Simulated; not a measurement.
# Calculations on Y

**1. Relaxation**

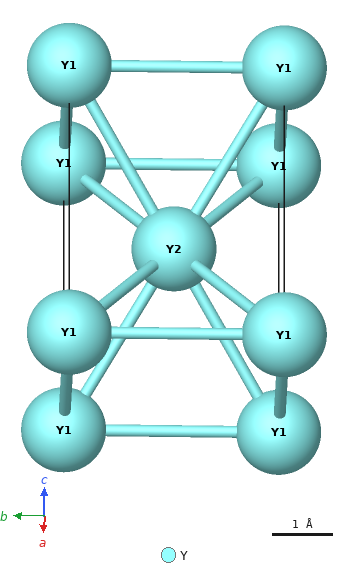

This is the input geometry for a relaxation of crystalline Y (set up in I4/mmm). Style: ball-and-stick. Shown: the cell of the calculation, from a free direction.

Case: biaxial strain in the a-b plane of +1.0 %; c and atoms relaxed.

Method: DFT PBE, scalar-relativistic, plane waves, PAW.

The input:
```yaml
crystal:
  lattice:
    - [2.5568934429, 2.5568934429, 0.0]
    - [-2.5568934429, 2.5568934429, 0.0]
    - [0.0, 0.0, 5.0327764004]
  atoms:
    - { symbol: "Y", position: [0.0, 0.0, 0.0] }
    - { symbol: "Y", position: [0.5, 0.5, 0.5] }
basis:
  ecutwfc: 420
kpoints:
  mp_grid: { grid: [14, 14, 10] }
hamiltonian:
  xc: pbe
scf:
  occupations: { method: gaussian, width: 0.1 }
output:
  forces: true
  stress: true
  eigenvalues: true
relax:
  adjacent_minimum: "off"
  f_tol: 0.008
  max_steps: 40
  cell: { stress_tol: 0.015, fix: [a, b, gamma] }
```

Command:
```bash
dft run input.yaml --threads 1 --pin off --max-ram 1331MiB --backend cpu --events-out ev --progress --plain --runs-dir out
```

Predict the outcome.

Answer. The atoms keep their places relative to the cell (all moves are under 0.005 Å). Cell: a = b unchanged at 3.616 Å, c 5.033 → 5.008 Å (−0.5 %). Volume −0.5 %. Near-neighbour distances that change, for instance: Y1–Y2 3.587 → 3.579 Å. The space group stays I4/mmm (No. 139). Over 2 accepted moves (3 points after the start) the energy falls by 0.3 meV per cell of the calculation. All forces vanish by symmetry, so only the cell relaxes. Pressure: −0.56 GPa at the start and −0.38 GPa at the end. At 1 point the geometry stayed and the basis and grid were re-selected for the new cell (energy shift of less than 0.05 meV per cell of the calculation at most each time).

**2. Relaxation**

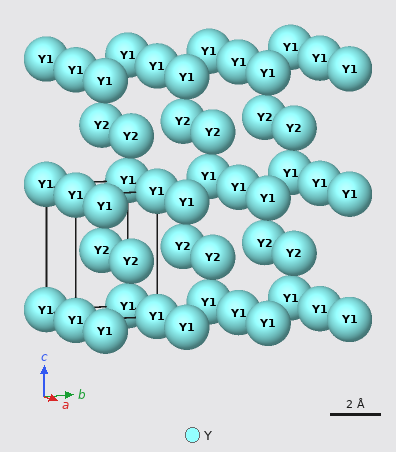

Starting structure of solid Y (set up in I4/mmm). A spheres-only model of the cell of the calculation, repeated 2 × 3 × 2 with one cell outlined, seen slightly off an axis.

Case: biaxial strain in the a-b plane of -2.0 %; c and atoms relaxed.

Method: DFT PBE, scalar-relativistic, plane waves, PAW.

Input file:
```yaml
crystal:
  lattice:
    - [2.4809461129, 2.4809461129, 0.0]
    - [-2.4809461129, 2.4809461129, 0.0]
    - [0.0, 0.0, 5.1239131964]
  atoms:
    - { symbol: "Y", position: [0.0, 0.0, 0.0] }
    - { symbol: "Y", position: [0.5, 0.5, 0.5] }
basis:
  ecutwfc: 420
kpoints:
  mp_grid: { grid: [14, 14, 10] }
hamiltonian:
  xc: pbe
scf:
  occupations: { method: gaussian, width: 0.1 }
output:
  forces: true
  stress: true
  eigenvalues: true
relax:
  adjacent_minimum: "off"
  f_tol: 0.008
  max_steps: 40
  cell: { stress_tol: 0.015, fix: [a, b, gamma] }
```

Command:
```bash
dft run input.yaml --threads 1 --pin off --max-ram 1331MiB --backend cpu --events-out ev --progress --plain --runs-dir out
```

Where does the relaxation end?

The atoms keep their places relative to the cell (all moves are under 0.005 Å). The drawn cell changes as follows: a = b unchanged at 3.509 Å, c 5.124 → 5.164 Å (+0.8 %); the volume changes by +0.8 %. Some distances before and after: Y1–Y2 3.566 → 3.581 Å. The space group stays I4/mmm (No. 139). The energy falls by 0.4 meV per atom in 2 accepted moves (3 points after the start). All forces vanish by symmetry, so only the cell relaxes. The pressure goes from 1.14 to 0.81 GPa. The SCF was repeated once at an unchanged geometry on a basis and grid sized afresh for the cell, which shifted the energy by less than 0.05 meV per atom at most. The run took about 60 core-seconds on a shared host.

History of the run:

```
step  E − E(0), meV/atom  pressure, GPa  volume, Å³/atom                      note
   0                0.00           1.14           31.538                          
   1               -0.35           0.90           31.719                          
   2               -0.37           0.81           31.782                          
   3               -0.38           0.81           31.782  same geometry, new basis
```

**3. Series**

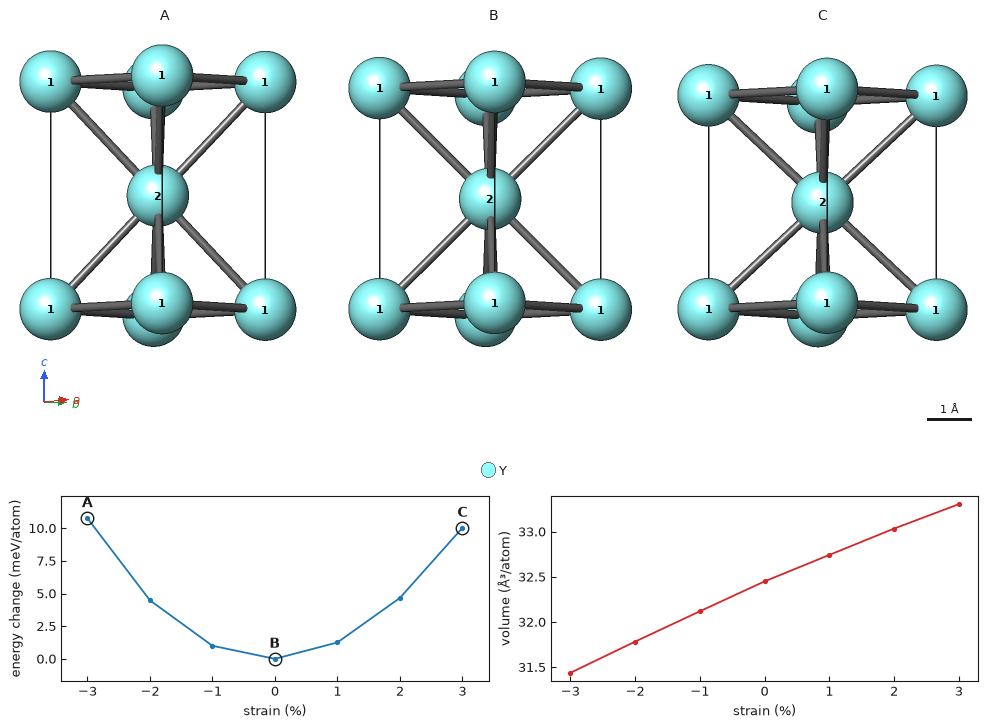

Members of a series of calculations on a crystal of Y (set up in Fm-3m), marked on the first curve. A ball-and-stick model of the cell of the calculation, seen from a free direction.

All numbers below come from DFT PBE, scalar-relativistic, plane waves, PAW. Set-up: plane-wave cutoff 420 eV; k-point mesh 14 × 14 × 10; occupations gaussian; smearing width 0.1 eV; no spin polarisation.

> Describe the series.

Biaxial strain in the a–b plane, c and atoms relaxed. A (strain −3.0 %): energy change 10.8 meV/atom, volume 31.44 Å³ per atom. B (strain 0.0 %): energy change 0.0 meV/atom, volume 32.45 Å³ per atom. C (strain 3.0 %): energy change 10.0 meV/atom, volume 33.30 Å³ per atom. The rest compares A with C. The volume changes by +5.9 %, with a = b 3.473 → 3.688 Å (+6.2 %), c 5.213 → 4.898 Å (−6.0 %). Among the bonded contacts that change: Y–Y 3.473 → 3.688 Å.
